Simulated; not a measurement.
A series of calculations on PbS

### Scan

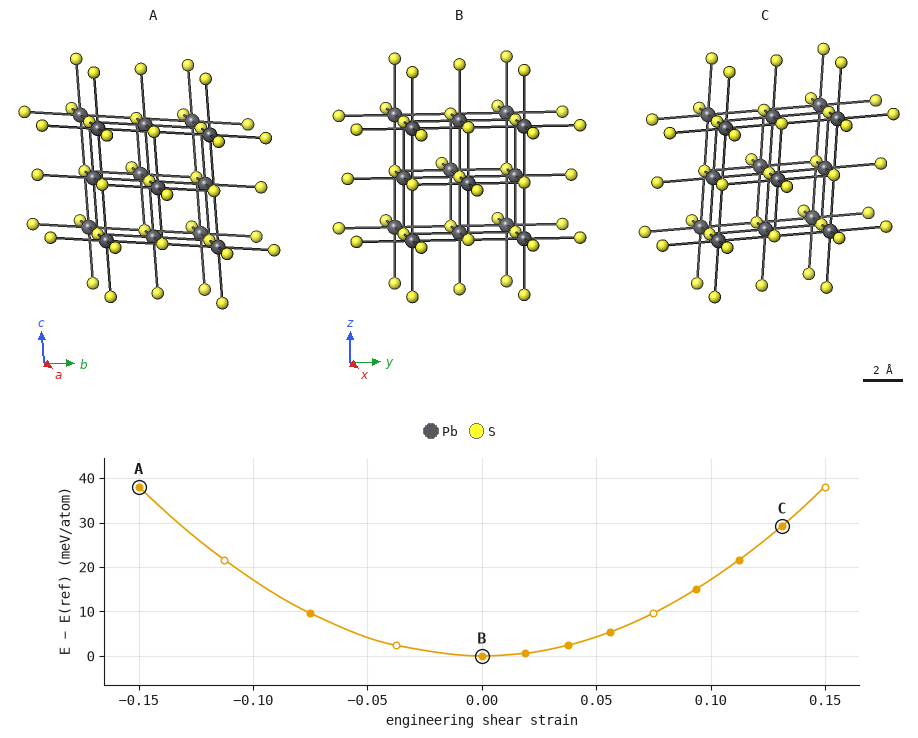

Energy scan for solid PbS (Fm-3m), in which the cell is strained in shear in the yz plane, with the atoms kept at their fractional coordinates. x, y and z are the Cartesian axes of the input. The lettered frames are marked on the plot. Hollow markers are points alike by symmetry, not computed again. The picture is a ball-and-stick view of the conventional cell (4 times the calculation's cell), seen along the a axis, with a slight tilt. Lengths and directions refer to the drawn axes.

The calculation used DFT r2SCAN, scalar-relativistic, plane waves, PAW. (plane-wave cutoff 500 eV; k-point mesh 8 × 8 × 8; occupations gaussian; smearing width 0.05 eV; no spin polarisation). Energies (free energies at the smearing named) are counted from the cell as listed in its source, which wasn't relaxed.

Question: What does the scan show?

Answer: The lowest computed point lies at the strain 0.00 (0.0 meV/atom). The end points stand at 38.1 meV/atom (−0.15) and 38.1 meV/atom (0.15). The unrelaxed reference is under a pressure of 1.4 GPa. The distortion takes the space group from Fm-3m to Immm. At the strain −0.15 the cell of the drawing goes b 5.930 → 5.947 Å, c 5.930 → 5.947 Å, α 90.0° → 98.6°. The band gap on the mesh, 0.61 eV in the reference, closes at −0.15, 0.1125, 0.1312.

### Scan

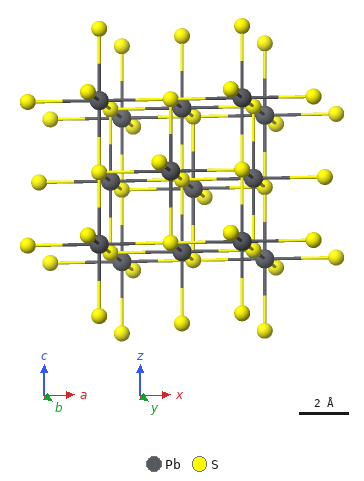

Energy scan for crystalline PbS (Fm-3m), in which the cell is strained equally along x and y and separately along z, with the atoms kept at their fractional coordinates. x, y and z are the Cartesian axes of the input. The picture shows the reference cell. A ball-and-stick model of the conventional cell (4 times the calculation's cell), seen along the b axis, with a slight tilt. Lengths and directions refer to the drawn axes.

Level of theory: DFT r2SCAN, scalar-relativistic, plane waves, PAW. Settings: plane-wave cutoff 500 eV; k-point mesh 8 × 8 × 8; occupations gaussian; smearing width 0.05 eV; no spin polarisation. Energies (free energies at the smearing named) are counted from the cell as listed in its source, which wasn't relaxed.

```
Pb S
1.0
     0.00000    2.96500    2.96500
     2.96500    0.00000    2.96500
     2.96500    2.96500    0.00000
Pb S
1 1
Direct
  0.00000 0.00000 0.00000
  0.50000 0.50000 0.50000
```

> Predict the energy profile on a grid with rows −0.030, −0.015, 0.000, 0.015, 0.030 and columns −0.030, −0.015, 0.000, 0.015, 0.030 (strain along x and y; strain along z).

Rows: strain along x and y; columns: strain along z; values in meV/atom.

```
        −0.030  −0.015  0.000  0.015  0.030
−0.030    65.4    50.0   41.2   38.1   39.5
−0.015    35.1    20.8   13.2   11.3   14.0
 0.000    19.4     6.3    0.0   −0.7    3.3
 0.015    16.1     4.3   −0.7   −0.1    5.2
 0.030    23.2    12.8    9.1   11.1   17.7
```

In pairs of (strain along x and y; strain along z): the lowest computed points lie at (0.000, 0.015), (0.015, 0.000) (−0.7 meV/atom), the highest at (−0.030, −0.030) (65.4 meV/atom). The valley is tilted: raising the in-plane strain is made harder by raising the strain along z. Over the ranges scanned the energy rises more along the first axis, the in-plane strain. The pressure runs from −3.3 GPa at (0.030, 0.030) to 8.4 GPa at (−0.030, −0.030).

### Energy map

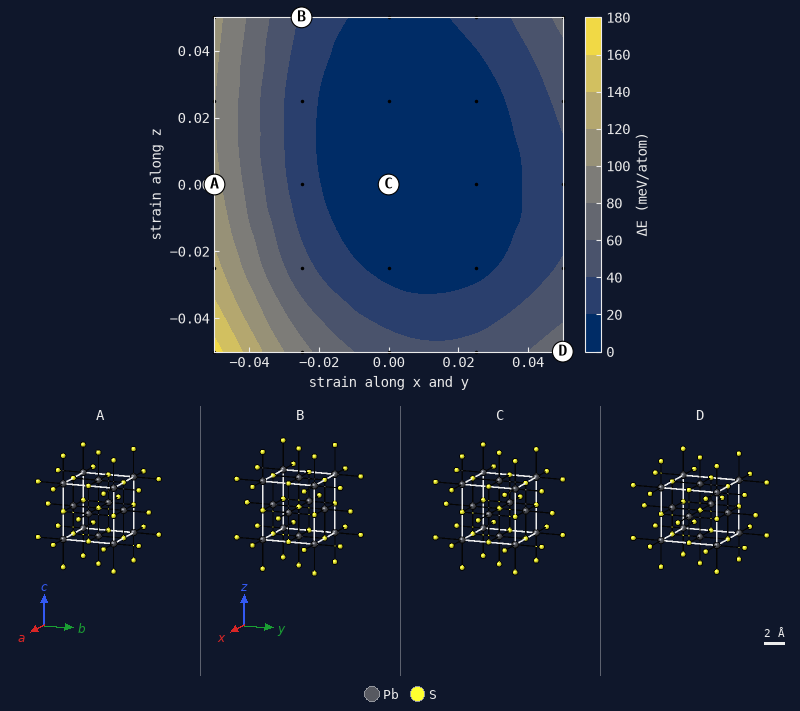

A scan of crystalline PbS (Fm-3m): the cell is strained equally along x and y and separately along z, with the atoms kept at their fractional coordinates. x, y and z are the Cartesian axes of the input. The map is interpolated between the computed points (dots). The lettered frames are marked on it. A ball-and-stick model of the conventional cell (4 times the calculation's cell), seen slightly off an axis. Lengths and directions refer to the drawn axes.

Level of theory: DFT r2SCAN, scalar-relativistic, plane waves, PAW. Set-up: plane-wave cutoff 500 eV; k-point mesh 8 × 8 × 8; occupations gaussian; smearing width 0.05 eV; no spin polarisation. Energies (free energies at the smearing named) are counted from the cell as listed in its source, which wasn't relaxed.

**What does the map show?**

In pairs of (strain along x and y; strain along z): the lowest computed point lies at (0.000, 0.000) (0.0 meV/atom), the highest at (−0.050, −0.050) (167.3 meV/atom). The valley is tilted: raising the in-plane strain is made harder by raising the strain along z. Over the ranges scanned the energy rises more along the first axis, the in-plane strain. The pressure runs from −5.5 GPa at (0.050, 0.050) to 14.5 GPa at (−0.050, −0.050). The frames lie at A (−0.050, 0.000): 105.9 meV/atom, B (−0.025, 0.050): 37.4 meV/atom, C (0.000, 0.000): 0.0 meV/atom, D (0.050, −0.050): 70.2 meV/atom.

Timing: 55 of the runs behind this (r2SCAN single point; inputs of 2 atoms) took 3.4 to 16 s of wall time each (median 7.5 s), on one thread of Arm Neoverse V1. Launch command: `dft run input.yaml --threads 1 --pin off --max-ram 2560MiB --backend cpu --events-out ev --progress --plain --runs-dir out`. The hosts were shared with other jobs. The program was a development build.
